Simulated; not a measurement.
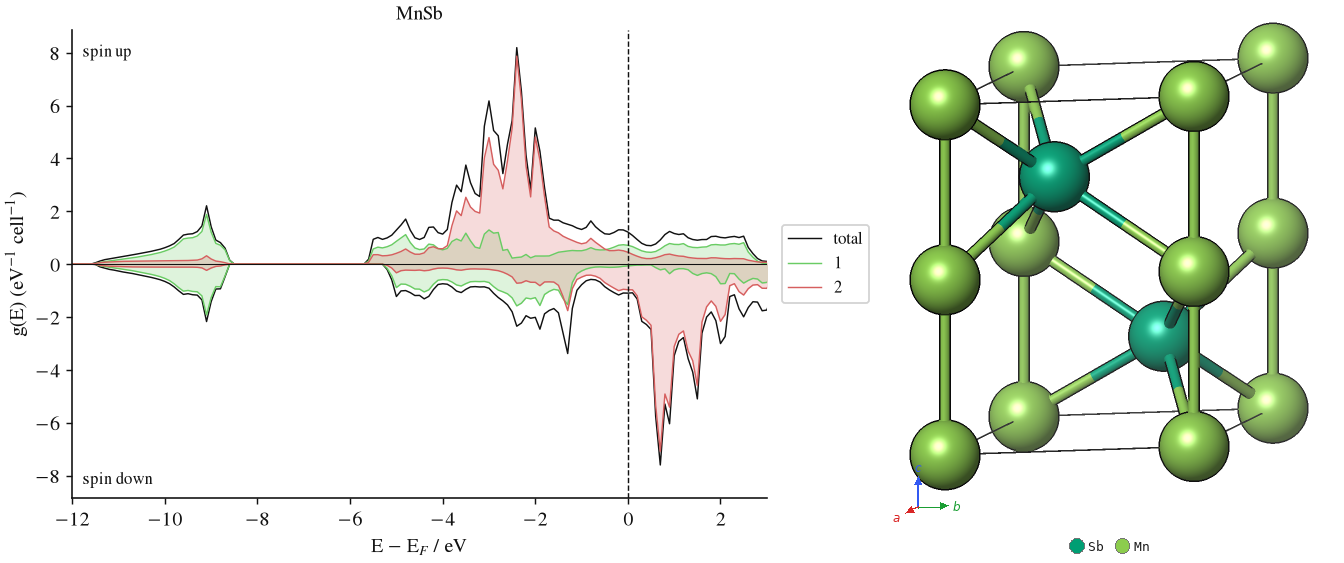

Density of states, beside the structure. Energies are counted from the Fermi level. The partial curves are projected on Löwdin-orthogonalised atomic shells. Spin-down states are drawn negative.

Calculation on NiAs-type MnSb, space group P6_3/mmc, 4 atoms in the cell; a = 4.150 Å, c = 5.780 Å (hexagonal axes).

Method: PBEsol, built-in PAW, collinear spin, ferromagnetic start, no spin-orbit coupling, 7×7×5 k mesh in the self-consistent step, 420 eV cutoff, Fermi-Dirac smearing of 0.05 eV.

**Assign each number in the legend. The candidates: Mn, Sb.**

1 is Sb; 2 is Mn.

**Metal or insulator, and how many states lie at the Fermi level?**

It is a metal. The density of states at the Fermi level is about 2.3 per eV and cell (mean within 0.25 eV), or 0.58 per atom.

The density of states comes from the program's own step for it, whose mesh and broadening can differ from those of the self-consistent step. The run ends ferromagnetic, with 6.70 μB a cell. Spin-orbit coupling is left out, which matters for Sb. The magnetic state is the one that this start led to; another may lie lower. The PAW data sets were made with another functional. The k mesh is thin for a metal, so its Fermi level is uncertain. The cell is at −7 GPa in this functional.

Timing: the run behind this (4 atoms in its input) took 19 s on 2 threads of Arm Neoverse V2, with a peak memory of 0.5 GiB. Command: `dft run input.yaml --threads 2 --pin off --max-ram 5632MiB --backend cpu --events-out ev --progress --plain --runs-dir out`. The host was shared with other jobs. The program was a development build.
